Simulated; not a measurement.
**Band-structure calculation of TaCo$_{3}$**

TaCo$_{3}$ (Pm-3m, 4 atoms in the cell), computed with DFT PBEsol, scalar-relativistic, plane waves, PAW, no spin polarisation.

The structure derives from an entry of the Crystallography Open Database. Figures and captions count atoms from 1; the log counts them from 0 in places.

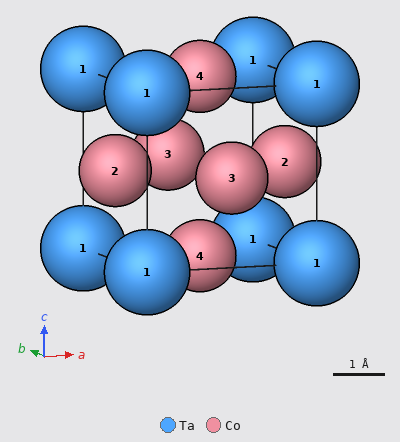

**Figure 1.** The structure as given in the input (spheres-only view of the cell of the calculation, seen slightly off an axis; atoms are numbered from 1 in the order of the input). An atom can appear more than once, as a periodic image.

Key numbers

- outcome: converged
- space group (tolerance 0.01 Å): Pm-3m (221)
- electrons treated: 64
- free energy: −25086.5957 eV
- Fermi energy: 20.493 eV
- gap on the k-point mesh: none (metallic)
- pressure: −0.02 GPa
- largest force (length of the vector): under 0.001 eV/Å
- hardware: 1 thread of Arm Neoverse N1, 24 GiB of memory available, shared host
- wall time: 93 s
- peak memory: 0.49 GiB

Notes

The run has no spin polarisation, so a magnetic state may lie lower. Spin–orbit coupling is left out, which matters for Ta.

The input
```yaml
crystal:
  lattice:
    - [3.5890134682, 0.0, 0.0]
    - [0.0, 3.5890134682, 0.0]
    - [0.0, 0.0, 3.5890134682]
  atoms:
    - { symbol: Ta, position: [0.0, 0.0, 0.0] }
    - { symbol: Co, position: [0.0, 0.5, 0.5] }
    - { symbol: Co, position: [0.5, 0.0, 0.5] }
    - { symbol: Co, position: [0.5, 0.5, 0.0] }
basis:
  ecutwfc: 420
kpoints:
  mp_grid: { grid: [12, 12, 12] }
  band_path:
    path:
      - [[0.0, 0.0, 0.0], [0.0, 0.5, 0.0], [0.5, 0.5, 0.0], [0.0, 0.0, 0.0], [0.5, 0.5, 0.5], [0.0, 0.5, 0.0]]
      - [[0.5, 0.5, 0.5], [0.5, 0.5, 0.0]]
    npoints: 14
hamiltonian:
  xc: pbesol
scf:
  occupations: { method: gaussian, width: 0.1 }
  n_extra_bands: 10
output:
  forces: true
  stress: true
  eigenvalues: true
  populations: true
  dos: { projected: true, de: 0.02, nscf_kmesh: { grid: [18, 18, 18] } }
  bader: true
  write_density: true
  write_potential: true
  elf: true
  volumetric_format: npy
```

Launched with:
```bash
dft run input.yaml --threads 1 --pin off --max-ram 2560MiB --backend cpu --events-out ev --progress --plain --runs-dir out
```

Output
```
scf.n_extra_bands = 10 over 32 filled bands (N_el = 64.0): the run solves 42 bands
Engine: dft, aarch64-unknown-linux-gnu
Pseudopotentials: kind: paw
Pseudopotential: Ta, paw, valence charge 13, recommended cutoff 420 eV (normal), Ta.paw
Pseudopotential: Co, paw, valence charge 17, recommended cutoff 420 eV (normal), Co.paw
Functional definition: PBEsol
  exchange = pbesol_x
  correlation = pbesol_c
Crystal: 4 atoms, lattice volume = 46.230 Å³
Basis set: ecut = 420 eV, 895 PW (Γ), exchange–correlation on 48×48×48 points (8 copies of the dense FFT grid, shifted against one another)
Bands: 42, of which v1, the nominal top of the filled ones, is band 32 counted from 1 (31 counted from 0)
Symmetry: 48 space group operations
Space group: Pm-3m (ITA 221), of the structure as read, at distance tolerance 3.6e-5 Å
k-points: 84 of 1728
Non-local potential: Ta, projectors of the file, l = 0: 3, l = 1: 2, l = 2: 2, l = 3: 1
Non-local potential: Co, projectors of the file, l = 0: 3, l = 1: 2, l = 2: 3, l = 3: 1
PAW form: soft (Blöchl's): semilocal exchange-correlation on the pseudo side does not see the compensation charge
PAW frozen core: Ta, regenerated for the run's functional, and the local potential with it (the file was generated under x = pbe(κ = 0.804, μ = 0.2195149727645171), c = pbe(β = 0.06672455060314922))
PAW frozen core: Co, regenerated for the run's functional, and the local potential with it (the file was generated under x = pbe(κ = 0.804, μ = 0.2195149727645171), c = pbe(β = 0.06672455060314922))
PAW one-centre angular grid: Ta, 590 points (default); XC on 64 Gauss nodes
PAW one-centre angular grid: Co, 590 points (default); XC on 64 Gauss nodes
Initial density: superposition of atomic densities (neutral atoms: chi_scale 0, normalization atom), corrected by the library's trained network
Initial wavefunctions: pseudopotential atomic-orbital guess
Functional: x = pbesol(κ = 0.804, μ = 0.12345679012345678), c = pbesol(β = 0.046)
SCF iter   1: F=—  HF=-25086.612237 eV  |F-HF|=—  |Δ(HF+E_count)|=         —  Δρ=2.34e-2  dr2=1.53e-1  ethr=1.77e-3  ⟨swp⟩=5.9  Hψ=12291  notcnv=0  defer=23
preconditioner: auto → Kerker (q_TF=auto, 2.880 Å⁻¹)  [metal: Δε(μ)=0.017 eV  Ē_g=7.016 eV  σ=0.100 eV  W_gap=0.10  n_scr=18 (ndim 8)  ℏωp=30.9 eV  f_vac=0.000  D(μ)=3.26/eV (n_scr^D=32)]
SCF iter   2: F=—  HF=-25086.597644 eV  |F-HF|=—  |Δ(HF+E_count)|=   1.46e-2  Δρ=7.59e-3  dr2=1.85e-2  ethr=2.39e-4  ⟨swp⟩=2.0  Hψ=4782  notcnv=0  defer=171
SCF iter   3: F=—  HF=-25086.596140 eV  |F-HF|=—  |Δ(HF+E_count)|=   1.50e-3  Δρ=1.49e-3  dr2=1.10e-3  ethr=2.88e-5  ⟨swp⟩=1.0  Hψ=3314  notcnv=0  defer=171
SCF iter   4: F=—  HF=-25086.596018 eV  |F-HF|=—  |Δ(HF+E_count)|=   1.23e-4  Δρ=2.44e-4  dr2=3.03e-5  ethr=1.72e-6  ⟨swp⟩=2.2  Hψ=4152  notcnv=0  defer=171
SCF iter   5: F=—  HF=-25086.595712 eV  |F-HF|=—  |Δ(HF+E_count)|=   3.06e-4  Δρ=9.09e-5  dr2=3.29e-6  ethr=4.74e-8  ⟨swp⟩=2.4  Hψ=5331  notcnv=0  defer=171
SCF iter   6: F=—  HF=-25086.595712 eV  |F-HF|=—  |Δ(HF+E_count)|=   7.62e-8  Δρ=3.58e-5  dr2=3.39e-7  ethr=5.15e-9  ⟨swp⟩=2.3  Hψ=4977  notcnv=0  defer=171
SCF iter   7: F=-25086.595712 eV  HF=-25086.595712 eV  |F-HF|=9.50e-9  |Δ(HF+E_count)|=   6.08e-8  Δρ=8.58e-6  dr2=1.14e-8  ethr=1.56e-10  ⟨swp⟩=12.4  Hψ=22931  notcnv=0
SCF 1 converged in 7 iterations: F = -25086.595712 eV  dr2 = 1.14e-8
  greatest PAW one-centre occupation: 1.000 electrons in one spin orbital (limit 2), on the Co atom at site 3 (counted from 0), in its partial waves of l = 0
```

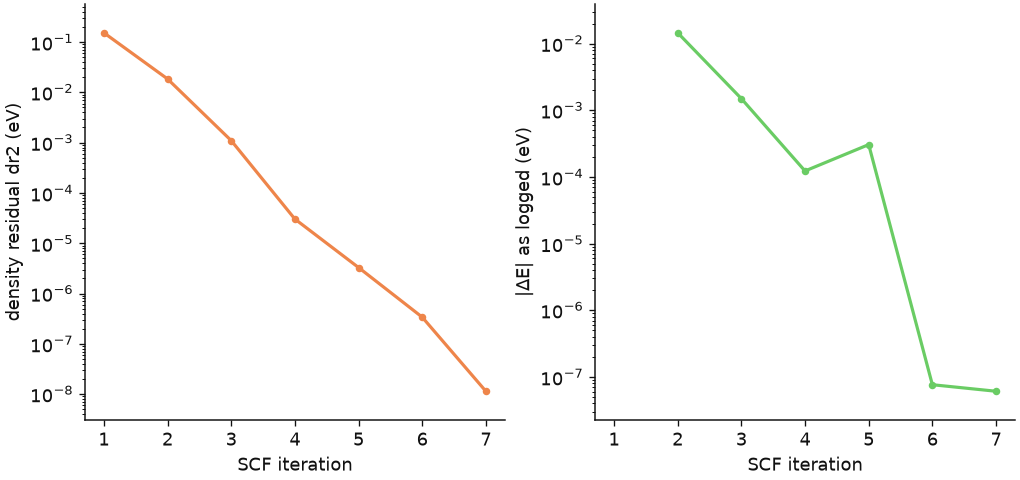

**Figure 2.** Convergence of the self-consistent field: density residual dr2 and size of the energy change against the SCF iteration. The residual falls at every step.

```
NSCF: frozen V_eff on 86 k-points
NSCF: frozen V_eff on 220 k-points
SCF converged after 7 iterations
Free energy (F): -25086.595712 eV
Harris-Foulkes:  -25086.595712 eV  (|F-HF|=9.50e-9)
Internal energy: -25086.579225 eV  (E = F + TS)
E sigma→0 (E₀):  -25086.587469 eV
Entropy (-TS):   -0.016486 eV (-4.122 meV/atom)
Fermi energy:    20.492651 eV
--- Per-component energies (eV) ---
  E_band       = -714.497394
  E_kinetic    = 1741.653419
  E_local      = -9208.893562  (includes V_loc(G=0)·N_el)
  E_nonlocal   = 1381.173505
  E_hartree    = 3887.012368
  E_xc         = -695.004850
  E_vxc        = -823.686147  (∫ρ·V_xc dr)
  E_paw        = -12720.711161  (= ΣΔE_a)
  E_vpaw       = -1578.776656  (= ΣTr[D̂ρ^β])
  E_aug_tail   = 0.000378  (compensation charges beyond the density's cutoff)
  E_ewald      = -9472.588227
  E_core_change = 0.778904  (= ΣΔE_core)
  E_smearing   = -0.016486  (= −TS)
  E_closure    = -0.000000  (closes the sum)
  Σ components = -25086.595712   (vs F -25086.595712, Δ=0.00e0)
--- Forces (eV/Å), atoms counted from 1 ---
  atom   1  Ta     0.00000000     0.00000000     0.00000000
  atom   2  Co     0.00000000     0.00000000    -0.00000000
  atom   3  Co     0.00000000    -0.00000000    -0.00000000
  atom   4  Co     0.00000000    -0.00000000     0.00000000
  max |Σ_I F_I| component: 4.41e-28 eV/Å
--- Stress (GPa, compression-positive) ---
       -0.022847      -0.000000       0.000000
       -0.000000      -0.022847       0.000000
        0.000000       0.000000      -0.022847
  P = ⅓ Tr σ = -0.0228 GPa (-0.228 kbar)
--- Band table (eV; the first three rows and the last of 84) ---
  k-point 0: bands = ["-74.0011", "-73.9571", "-73.9571", "-47.0323", "-37.5013", "-37.5013", "-37.5013", "-37.4150", "-37.4150", "-37.4150", "-37.2886", "-37.2886", "-37.2886", "-13.5880", "-13.5880", "-13.5880", "11.4437", "15.0832", "15.0832", "16.4130", "16.4130", "16.4130", "16.4146", "18.9142", "18.9142", "18.9142", "20.2610", "20.2610", "20.7294", "21.0364", "21.0364", "21.0364", "23.2306", "23.2306", "23.5707", "23.5707", "23.5707", "25.1464", "25.1464", "25.1464", "31.3800", "32.8675"]
  k-point 1: bands = ["-74.0005", "-73.9578", "-73.9571", "-47.0323", "-37.4996", "-37.4996", "-37.4985", "-37.4156", "-37.4156", "-37.4153", "-37.2914", "-37.2898", "-37.2898", "-13.5960", "-13.5884", "-13.5884", "11.5494", "15.1450", "15.1513", "16.4482", "16.4515", "16.4606", "16.4606", "18.8685", "18.9458", "18.9458", "20.2213", "20.2690", "20.6904", "20.8639", "20.8639", "21.0365", "22.6613", "23.1692", "23.3535", "23.3535", "23.8172", "25.1305", "25.4689", "25.4689", "31.5863", "32.4842"]
  k-point 2: bands = ["-73.9985", "-73.9597", "-73.9571", "-47.0323", "-37.4944", "-37.4944", "-37.4902", "-37.4173", "-37.4173", "-37.4158", "-37.2995", "-37.2932", "-37.2932", "-13.6179", "-13.5894", "-13.5894", "11.8588", "15.3232", "15.3310", "16.5466", "16.5653", "16.6030", "16.6030", "18.7353", "19.0385", "19.0385", "20.1044", "20.2882", "20.4249", "20.4249", "20.5740", "21.0369", "21.7377", "22.9010", "22.9010", "23.0012", "23.9097", "25.0881", "26.1975", "26.1975", "31.7878", "31.9683"]
  k-point 83: bands = ["-73.9716", "-73.9716", "-73.9716", "-47.0254", "-37.5163", "-37.5163", "-37.5163", "-37.5011", "-37.3509", "-37.3509", "-37.3509", "-37.2665", "-37.2665", "-13.6595", "-13.6595", "-13.6595", "15.2771", "15.2771", "15.2771", "16.1658", "18.6338", "18.6338", "18.6338", "18.9846", "18.9846", "18.9846", "19.0209", "19.0209", "20.0908", "20.7986", "20.7986", "20.7986", "21.2258", "21.2258", "21.2258", "22.6807", "22.6807", "22.6807", "24.7194", "24.7194", "28.7896", "31.5118"]
--- Löwdin populations: 4 sites ---
  site symbol       q [e]
     0     Ta     13.0424
     1     Co     16.7543
     2     Co     16.7543
     3     Co     16.7543
  spilling = 0.010853 (of n_electrons = 64.000000)
--- Bader charges: 4 sites ---
  site symbol  charge [e]  shift [e]
     0     Ta      1.1675     0.0030
     1     Co     -0.3892     0.0010
     2     Co     -0.3892     0.0010
     3     Co     -0.3892     0.0010
  estimated error of the sums over rays = 7.1e-4 e
```

File populations.tsv
```
# site	symbol	l	j	q
# orbitals = lowdin
# n_electrons = 64.000000
# spilling = 0.010853
0	Ta	0_5S	-	1.956468
0	Ta	0_6S	-	1.007862
0	Ta	1_5P	-	5.985311
0	Ta	2_5D	-	4.092772
1	Co	0_3S	-	1.977911
1	Co	0_4S	-	0.830956
1	Co	1_3P	-	5.993502
1	Co	2_3D	-	7.951965
2	Co	0_3S	-	1.977911
2	Co	0_4S	-	0.830956
2	Co	1_3P	-	5.993502
2	Co	2_3D	-	7.951965
3	Co	0_3S	-	1.977911
3	Co	0_4S	-	0.830956
3	Co	1_3P	-	5.993502
3	Co	2_3D	-	7.951965
```

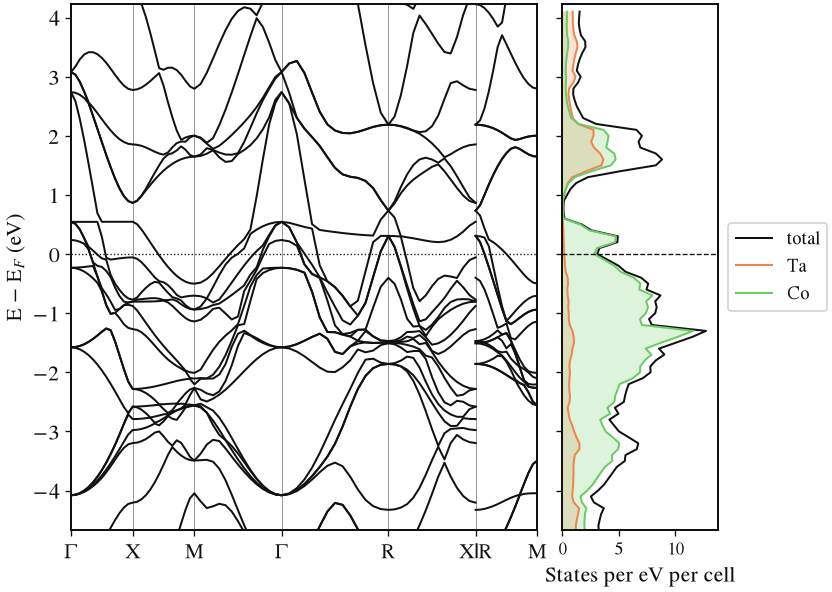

**Figure 3.** Band structure along Γ–X–M–Γ–R–X|R–M and density of states (projected on Löwdin-orthogonalised atomic shells), with energies from the Fermi level. Bands cross the Fermi level: a metal at this level of theory.

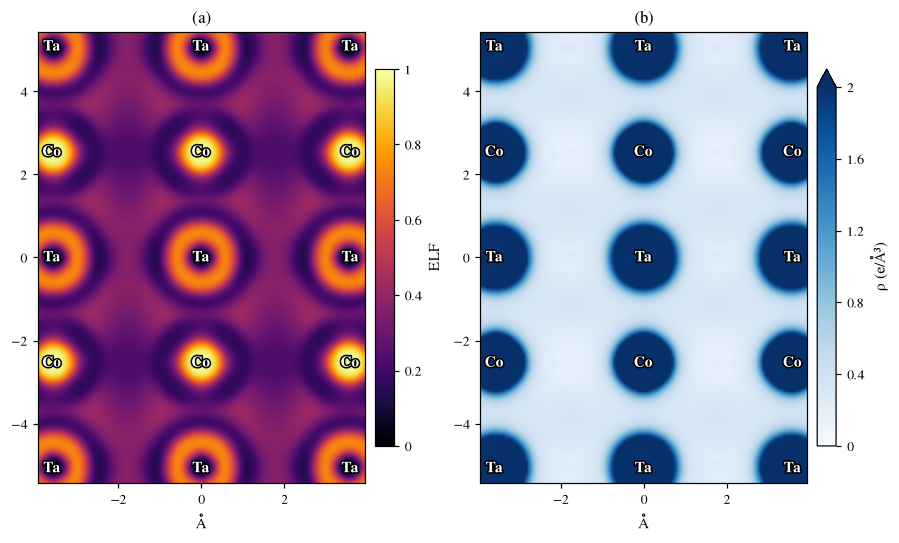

**Figure 4.** (a) ELF; (b) valence electron density on the (110) plane of the conventional cell. Atoms in the plane: Ta and Co. Ta–Co (2.54 Å): the density is about 0.4 e/Å³ at the midpoint; the ELF is about 0.25 at the midpoint (no shared electron pair). Away from the nuclei the density in this plane falls to 0.16 e/Å³ at its lowest. The strong features right at Ta and Co lie inside the PAW spheres (semicore, d or f shells) and say nothing about bonding. In a PAW calculation such maps are meaningful between the atoms, not at the nuclei.
